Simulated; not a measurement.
# Single-point calculation of LaSn15O32 (charge −1) (part 2 of 3)

The same run, continued: LaSn15O32 (defect cell, 48 atoms in the cell, total charge −1); DFT PBE, scalar-relativistic, plane waves, PAW, spin-polarised; cutoff 420 eV, 1×2×2 k-mesh, Gaussian smearing of 0.05 eV, collinear spins. The structure derives from a Materials Project entry.

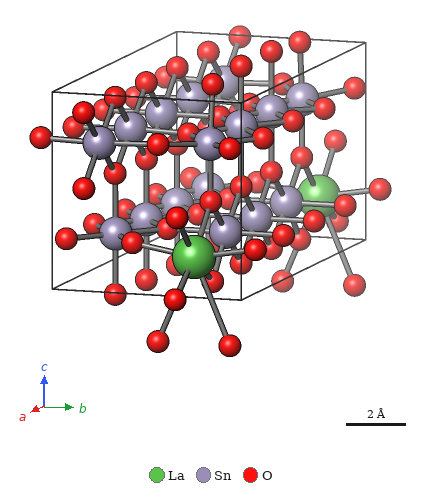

Figure 1. The structure as given in the input (ball-and-stick view of the cell of the calculation, seen slightly off an axis; bonded neighbours outside the cell are drawn too).

**Output, continued**
```
Per-site moments (μB) at R_I (Å): [(-0.0036439983430870512, 0.9272583325034595), (-2.6895485887499883e-6, 0.8533498511966763), (-1.8361115373871487e-5, 0.8485888291196735), (-2.690514867298299e-6, 0.8533402099407926), (-2.9630393602381823e-5, 0.8658482482649856), (-1.786333005254563e-5, 0.8381913744053721), (-2.5577717474404005e-5, 0.8576020551711632), (-1.786747408506374e-5, 0.8381777446962385), (5.460824130011281e-5, 0.8527539179201749), (-2.1694192158060296e-5, 0.8569515402025178), (-2.321714230243632e-5, 0.8565949903876519), (-1.6820928929224142e-5, 0.8288053407018352), (-2.169921359576652e-5, 0.8570143419745369), (5.453881020954649e-5, 0.8527369916334099), (-1.6815447874632578e-5, 0.8288068962339419), (-2.3209845056044324e-5, 0.8565290017629434), (0.00013808588097733931, 0.8666008955650217), (-1.2420269599472077e-5, 0.8501077160192426), (-1.1941947831424134e-5, 0.8611130400910466), (-4.206118799575024e-5, 0.8288053407018352), (-3.177718283360323e-5, 0.8540384388022104), (-3.180510444472051e-5, 0.8539558197556204), (1.8806617422841924e-6, 0.873111442943609), (-1.3872526866880368e-5, 0.8589179465353558), (-4.194116696004978e-5, 0.8288068962339419), (-1.1939542423411077e-5, 0.8611264388232215), (-1.242209965449004e-5, 0.8501366731745679), (0.0001380972603523308, 0.8666486023855876), (-3.2335709289319615e-5, 0.854541959449796), (-3.232897415665916e-5, 0.8546376662317194), (2.5040865821050534e-6, 0.8729435723347551), (-1.3819089294367998e-5, 0.8589393940453409), (-0.01915725970514655, 0.8527490638681477), (-9.376018996029262e-6, 0.8570913063484464), (-1.987090119053218e-5, 0.8533498511966763), (-1.971588002943985e-5, 0.8534013390056729), (-0.01915987603330901, 0.8527369916334099), (-9.401384441160203e-6, 0.8569515402025178), (-1.8901187063563845e-5, 0.8534253226237715), (-1.901652259132755e-5, 0.8533402099407926), (-0.000561016311879245, 0.8381913744053721), (-1.4342923149134739e-5, 0.8576268176278555), (-1.1125911848349583e-5, 0.8485888291196735), (9.148004271150345e-5, 0.8631577555668357), (9.148243586750519e-5, 0.8631813384637418), (-1.1116540931799108e-5, 0.8486478043574786), (-1.4340338404957698e-5, 0.8576020551711632), (-0.0005602800043703077, 0.8381777446962385)]
Free energy (F): -114761.747208 eV
Harris-Foulkes:  -114761.747208 eV  (|F-HF|=6.40e-10)
Internal energy: -114761.741372 eV  (E = F + TS)
E sigma→0 (E₀):  -114761.744290 eV
Entropy (-TS):   -0.005836 eV (-0.122 meV/atom)
Fermi energy:    9.819398 eV
--- Per-component energies (eV) ---
  E_band       = -1113.006137
  E_kinetic    = 8665.710035
  E_local      = -23654.771958  (includes V_loc(G=0)·N_el)
  E_nonlocal   = 1201.254046
  E_hartree    = 12027.541404
  E_xc         = -8203.385622
  E_vxc        = -4570.729908  (∫ρ·V_xc dr)
  E_paw        = -72700.250067  (= ΣΔE_a)
  E_vpaw       = -6809.629305  (= ΣTr[D̂ρ^β])
  E_aug_tail   = 0.078942  (compensation charges beyond the density's cutoff)
  E_ewald      = -32097.918152
  E_smearing   = -0.005836  (= −TS)
  E_closure    = -0.000000  (closes the sum)
  E_deformation_potential = -17.285127  (in the stress; not in F)
  Σ components = -114761.747208   (vs F -114761.747208, Δ=0.00e0)
--- Forces (eV/Å), atoms counted from 1 ---
  atom   1  La    -0.00029115    -0.00350476    -0.19348057
  atom   2  Sn    -0.30009582     0.00255100    -0.03039147
  atom   3  Sn    -0.00102110     0.00248779    -0.00061024
  atom   4  Sn     0.30110513    -0.00066994    -0.02958341
  atom   5  Sn     0.00016526    -0.00047343    -0.02484405
  atom   6  Sn    -0.45499713    -0.00211594    -0.05712516
  atom   7  Sn    -0.00107560    -0.00111364    -0.02698288
  atom   8  Sn     0.45451372    -0.00288950    -0.05676947
  atom   9  Sn    -1.52873472    -0.00232143     0.04693991
  atom  10  Sn     0.21541892     0.00216500     0.02171628
  atom  11  Sn    -0.21512339    -0.00009493     0.00095156
  atom  12  Sn     0.09910445    -0.00101590     0.05846502
  atom  13  Sn    -0.21530056     0.00139668     0.02290943
  atom  14  Sn     1.52770075    -0.00542805     0.04547261
  atom  15  Sn    -0.09996563    -0.00024002     0.06041395
  atom  16  Sn     0.21482402     0.00088970     0.00090871
  atom  17  O      0.19522002     0.00126548    -0.20496535
  atom  18  O      0.09812904     0.00131471    -0.01519676
  atom  19  O     -0.08515655     0.00159415    -0.00202119
  atom  20  O     -0.21588569     0.00284244     0.15000394
  atom  21  O      0.24499619    -0.00490305     0.01300738
  atom  22  O     -0.24324190    -0.00187265     0.01446813
  atom  23  O      0.00022270    -0.00273949    -0.01843372
  atom  24  O     -0.00054584    -0.01045207     0.00100106
  atom  25  O      0.21663811     0.00097499     0.15126196
  atom  26  O      0.08509955     0.00007121    -0.00208220
  atom  27  O     -0.09905894     0.00223176    -0.01621484
  atom  28  O     -0.19632337     0.00085183    -0.20418903
  atom  29  O      0.24342190     0.00468927     0.01383472
  atom  30  O     -0.24482225     0.00731507     0.01260975
  atom  31  O     -0.00096206     0.00473067    -0.01980427
  atom  32  O      0.00100847     0.00930331     0.00388931
  atom  33  O      0.00011414     0.46563524     0.05917087
  atom  34  O     -0.00037841    -0.00636063    -0.00809508
  atom  35  O      0.16009056     0.01036762    -0.01928606
  atom  36  O     -0.16012047     0.00893734    -0.01740563
  atom  37  O      0.00067839    -0.46718441     0.06152837
  atom  38  O      0.00119963     0.00303828    -0.00612713
  atom  39  O      0.15889379    -0.00891033    -0.01654063
  atom  40  O     -0.15847466    -0.00900517    -0.01874267
  atom  41  O      0.29056583     0.00070628    -0.11666286
  atom  42  O      0.11060469     0.00069721     0.00780122
  atom  43  O     -0.10788226    -0.00090414     0.01091126
  atom  44  O     -0.20015222    -0.00057065     0.22244348
  atom  45  O      0.20134866    -0.00206375     0.22224339
  atom  46  O      0.10877230    -0.00161604     0.01119753
  atom  47  O     -0.11029856    -0.00031658     0.00807529
  atom  48  O     -0.28992788     0.00071062    -0.11566606
  max |Σ_I F_I| component: 4.40e-6 eV/Å
--- Band table (eV; the first three rows and the last of 8) ---
  k-point 0 ↑: bands = ["-19.6506", "-12.2686", "-12.0743", "-12.0557", "-12.0460", "-12.0379", "-12.0333", "-12.0268", "-11.9942", "-11.9083", "-11.8260", "-11.7733", "-11.7546", "-11.7459", "-11.7228", "-11.7045", "-11.6795", "-11.6694", "-11.6434", "-11.6295", "-11.5977", "-11.5690", "-11.5644", "-11.5547", "-11.5210", "-11.4419", "-11.4346", "-11.4228", "-11.3963", "-11.3785", "-11.3750", "-11.3369", "-11.3368", "-11.3364", "-11.3313", "-11.3197", "-11.3129", "-11.3018", "-11.3005", "-11.2976",
      "-11.2965", "-11.2879", "-11.2851", "-11.2781", "-11.2771", "-11.2762", "-11.2702", "-11.2666", "-11.2625", "-11.2570", "-11.2548", "-11.2437", "-11.2433", "-11.1931", "-11.1930", "-11.1858", "-11.1818", "-11.1760", "-11.1552", "-11.0980", "-11.0842", "-11.0772", "-11.0751", "-11.0631", "-11.0475", "-11.0420", "-11.0380", "-11.0318", "-11.0191", "-11.0164", "-11.0042", "-11.0003", "-10.9997", "-10.9766", "-10.9621", "-10.9271", "-9.9007", "-9.5170", "-9.1833", "-8.3532",
      "-8.3387", "-8.3251", "-8.3018", "-8.2857", "-8.2420", "-8.2332", "-8.1747", "-8.1577", "-8.1423", "-8.1166", "-8.0560", "-8.0225", "-7.6543", "-7.5323", "-7.5247", "-7.5035", "-7.4970", "-7.4312", "-7.4101", "-7.3762", "-7.1931", "-7.0475", "-6.9710", "-6.9105", "-6.9080", "-6.8267", "-6.8120", "-6.4639", "-3.1004", "-2.9464", "-2.4489", "0.6974", "0.8265", "1.0237", "1.1283", "1.3672", "1.7604", "1.9183", "2.0917", "2.1028",
      "2.4301", "3.0489", "3.3157", "3.9703", "4.0261", "4.1366", "4.3721", "4.7337", "4.7498", "4.7629", "4.7652", "4.8286", "4.8727", "5.0251", "5.0262", "5.0679", "5.0981", "5.1522", "5.1721", "5.1965", "5.2647", "5.3050", "5.3389", "5.4415", "5.6155", "5.6241", "5.6274", "5.6664", "5.7594", "5.8400", "5.8942", "5.9054", "5.9356", "5.9726", "6.1011", "6.1058", "6.1348", "6.1583", "6.1953", "6.2024",
      "6.2209", "6.2644", "6.3000", "6.3168", "6.3336", "6.3748", "6.3799", "6.5224", "6.7354", "6.8352", "6.8421", "6.9576", "7.2340", "7.2923", "7.2973", "7.4865", "7.4894", "7.5455", "7.5553", "7.6161", "7.6475", "7.7207", "7.8306", "7.8332", "7.8418", "7.8883", "7.8898", "7.9072", "7.9298", "7.9930", "7.9935", "8.0058", "8.0233", "8.0514", "8.0657", "8.1678", "8.1697", "8.2185", "8.2682", "8.3065",
      "8.3550", "8.4565", "8.5422", "8.5819", "8.6301", "8.9861", "9.7727", "9.8674", "12.2241", "12.2403", "13.0692", "13.2409", "13.3017", "13.3468", "13.4210", "13.5562", "13.8917", "13.9843", "14.5392", "14.6061", "14.7330", "15.0963", "15.2836", "15.2918", "15.5089", "15.5285", "15.6038", "15.7206", "15.8910", "15.8964", "15.9227", "16.0094", "16.1344", "16.2635", "16.5972", "16.8660", "16.9731", "17.0449", "17.0901", "17.2115",
      "17.2732", "17.3412", "17.3888", "17.4367", "17.5242", "17.6902", "17.8278", "18.1845", "18.3080", "18.3821", "18.8251", "18.9266", "18.9561", "19.0536", "19.1082", "19.1559"]
  k-point 1 ↑: bands = ["-19.6502", "-12.2263", "-12.2066", "-12.1498", "-12.1483", "-12.0738", "-12.0340", "-11.9537", "-11.9449", "-11.8890", "-11.8615", "-11.8166", "-11.7901", "-11.7543", "-11.7488", "-11.7233", "-11.7178", "-11.6413", "-11.6239", "-11.5971", "-11.5623", "-11.5571", "-11.4737", "-11.4711", "-11.4220", "-11.4178", "-11.4005", "-11.3697", "-11.3685", "-11.3666", "-11.3430", "-11.3343", "-11.3343", "-11.3287", "-11.3249", "-11.3116", "-11.3091", "-11.3065", "-11.3015", "-11.3013",
      "-11.2935", "-11.2934", "-11.2799", "-11.2735", "-11.2686", "-11.2675", "-11.2627", "-11.2624", "-11.2543", "-11.2443", "-11.2433", "-11.2392", "-11.2211", "-11.1934", "-11.1930", "-11.1850", "-11.1817", "-11.1734", "-11.1551", "-11.0977", "-11.0862", "-11.0764", "-11.0737", "-11.0647", "-11.0569", "-11.0352", "-11.0299", "-11.0246", "-11.0231", "-11.0230", "-11.0051", "-11.0009", "-11.0003", "-10.9729", "-10.9598", "-10.9290", "-9.5188", "-9.4886", "-9.1874", "-9.1107",
      "-9.0372", "-8.6742", "-8.5210", "-8.4817", "-8.3067", "-8.2476", "-8.1951", "-8.1546", "-8.1368", "-8.1009", "-8.0261", "-7.9314", "-7.8870", "-7.5248", "-7.5062", "-7.4927", "-7.4575", "-7.4428", "-7.0086", "-6.9790", "-6.8888", "-6.8884", "-6.8346", "-6.8335", "-6.7678", "-6.6670", "-6.5959", "-6.5815", "-3.0907", "-2.9695", "-2.4484", "1.3344", "1.3721", "1.5095", "1.5162", "1.5608", "1.5770", "1.8244", "1.9427", "2.0692",
      "2.7961", "2.9151", "3.0074", "3.0088", "3.7607", "3.7925", "3.8093", "3.8341", "4.1674", "4.2579", "4.2917", "4.3096", "4.3229", "4.3822", "4.6059", "4.9257", "4.9429", "4.9483", "5.0970", "5.2337", "5.3512", "5.4090", "5.4401", "5.4522", "5.4607", "5.4781", "5.5069", "5.5663", "5.6223", "5.6783", "5.7716", "5.7992", "5.9180", "5.9421", "5.9668", "6.1134", "6.1842", "6.2666", "6.3186", "6.3453",
      "6.4002", "6.4200", "6.5114", "6.9347", "7.0307", "7.0728", "7.0749", "7.1549", "7.1849", "7.2256", "7.3764", "7.4010", "7.4400", "7.4846", "7.5223", "7.5453", "7.6048", "7.6052", "7.6470", "7.6481", "7.6507", "7.6563", "7.6961", "7.6979", "7.7099", "7.7482", "7.7862", "7.8278", "7.8781", "7.9045", "7.9222", "7.9605", "7.9795", "8.0492", "8.1039", "8.1721", "8.1749", "8.2100", "8.2492", "8.2611",
      "8.2807", "8.4258", "8.5432", "8.5654", "8.7487", "8.7681", "9.7710", "11.6730", "12.0448", "12.7581", "12.8769", "13.1017", "13.4091", "13.8133", "13.8831", "13.9456", "14.4210", "14.4317", "14.4728", "14.4972", "14.5360", "15.0008", "15.2253", "15.3833", "15.5331", "15.5631", "15.5740", "15.5892", "15.6862", "15.7587", "15.7793", "16.0146", "16.3374", "16.3852", "16.5067", "16.5496", "16.5875", "16.7703", "16.9387", "17.1572",
      "17.1882", "17.2066", "17.2541", "17.2567", "17.3840", "17.3926", "17.4141", "17.7901", "18.2224", "18.4863", "18.5744", "18.6942", "18.7060", "18.8870", "19.0034", "19.1509"]
```

Run time: the run behind this (48 atoms in its input) took 4.9 min of wall time on 4 threads of Arm Neoverse N1, with a peak memory of 3.2 GiB. Command: `dft run input.yaml --threads 4 --pin off --max-ram 10240MiB --backend cpu --events-out ev --progress --plain --runs-dir out`. The host was shared, so the time is rough. The program was a development build.
